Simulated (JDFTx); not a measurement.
**Nb: 7 runs along one coordinate**

System: Nb (1 atom in the cell).
Method: Kohn-Sham DFT of a periodic cell, PBE, PseudoDojo-SR-PBE-0.5-standard, no spin polarisation (JDFTx 1.7.0 (patched build)).

The 7 runs differ only in the geometry, by an even scaling of the cell at fixed fractional positions. The structure derives from an entry of the Crystallography Open Database.

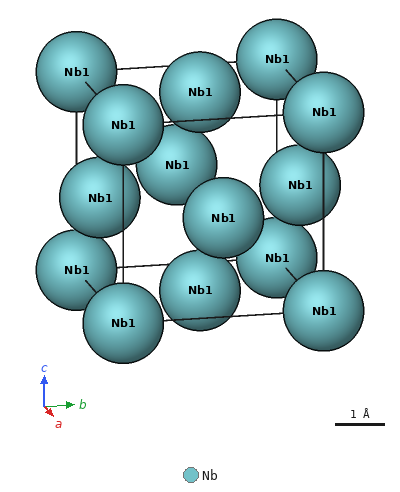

Figure 1. The structure of run 4 (spheres-only view of the cell 4 times as large as that of the calculation, set on its symmetry axes, seen slightly off an axis; atoms are numbered from 1 in the order of the input).

**Input of run 4**
```
lattice \
    0.0000000000     3.9967707536     3.9967707536 \
    3.9967707536     0.0000000000     3.9967707536 \
    3.9967707536     3.9967707536     0.0000000000
coords-type Lattice
ion Nb     0.0000000000     0.0000000000     0.0000000000 1

ion-species pseudo/Nb.upf
elec-cutoff 41
elec-ex-corr gga-PBE
kpoint-folding 11 11 11
elec-smearing Fermi 0.0018374661
elec-n-bands 12
electronic-SCF nIterations 100 energyDiffThreshold 1e-08
electronic-minimize nIterations 30 energyDiffThreshold 1e-7
forces-output-coords Cartesian

dump-name run.$VAR
dump End Ecomponents EigStats BandEigs Kpoints Forces Stress ElecDensity Dtot KEdensity
```

Command:
```bash
jdftx -c 1 -i Nb.in -o Nb.out
```

Lattice vectors (Å) and fractional positions of run 4:
```
   0.000000    2.115000    2.115000
   2.115000    0.000000    2.115000
   2.115000    2.115000    0.000000
Nb  0.000000  0.000000  0.000000
```

Run 6 differs from it as follows:
```diff
-    0.0000000000     3.9967707536     3.9967707536 \
-    3.9967707536     0.0000000000     3.9967707536 \
-    3.9967707536     3.9967707536     0.0000000000
+    0.0000000000     4.0493658739     4.0493658739 \
+    4.0493658739     0.0000000000     4.0493658739 \
+    4.0493658739     4.0493658739     0.0000000000
```

**Results, with one run withheld**

| run | volume per atom (Å³) | free energy per atom, from the lowest run given (meV) | pressure (GPa) |
| --- | --- | --- | --- |
| 1 | 17.786 | 25.74 | 9.38 |
| 2 | 18.165 | 8.33 | 5.34 |
| 3 | 18.543 | 0.04 | 1.66 |
| 4 | 18.922 | 0.00 | −1.65 |
| 5 | 19.300 | 7.42 | −4.65 |
| 6 | 19.679 | ? | ? |
| 7 | 20.057 | 41.81 | −9.80 |

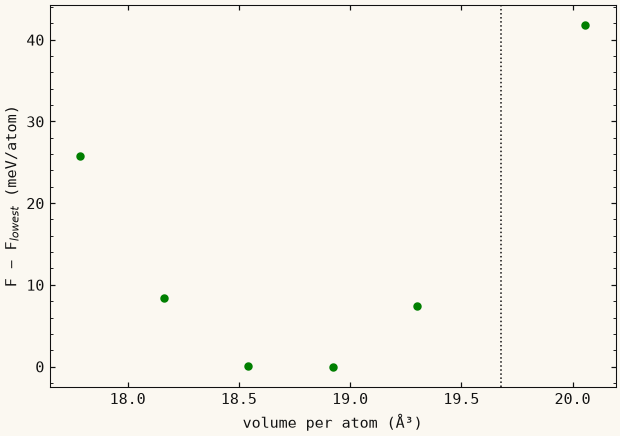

Figure 2. Free energy per atom of the runs given; the dotted line marks run 6.

Estimate the energy of run 6 from the others.

A cubic polynomial in V^(−2/3) (the Birch–Murnaghan form), fitted to the 6 runs given, misses them by at most 0.01 meV per atom. With x = V^(−2/3) − 0.14158 Å⁻², it reads F = −0.91344 − 417.38 x + 1.0735e+06 x² − 61357 x³ (meV per atom). At run 6 it gives 21.59 meV per atom, and the run itself gives 21.58. The slope of the fit gives a pressure −dF/dV of −7.33 GPa there, and the run prints −7.36 GPa. The fit has its minimum at 18.733 Å³ per atom, where V d²F/dV² gives 164 GPa: the bulk modulus at this level, since symmetry fixes the shape and the positions.

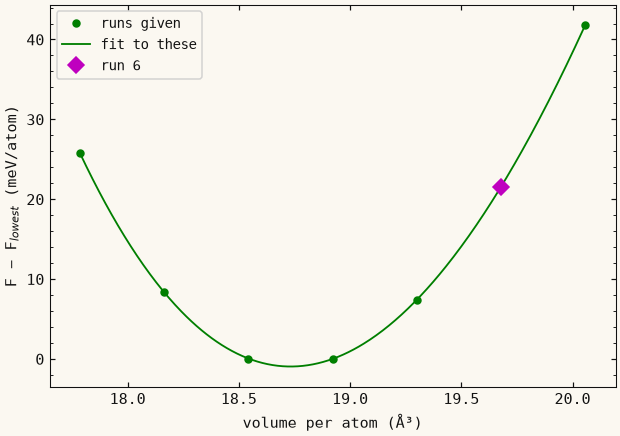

Figure 3. The fit and the withheld run.

**Some lines of the output (run 6)**
```
[...]
unit cell volume = 132.798
     Etot =      -57.4356071911586170
        F =      -57.4360870006206241
	HOMO-LUMO gap: +0.000545
	Optical gap  : +0.012554 at state 1 ( [ +0.000000 +0.000000 +0.090909 ] spin 0 )
```

Cost: 7 timed runs behind this (PBE equation of state) took 19 to 36 s of wall time each (median 35 s), on one thread of Arm Neoverse V1. The hosts were shared with other jobs, which can slow a run.
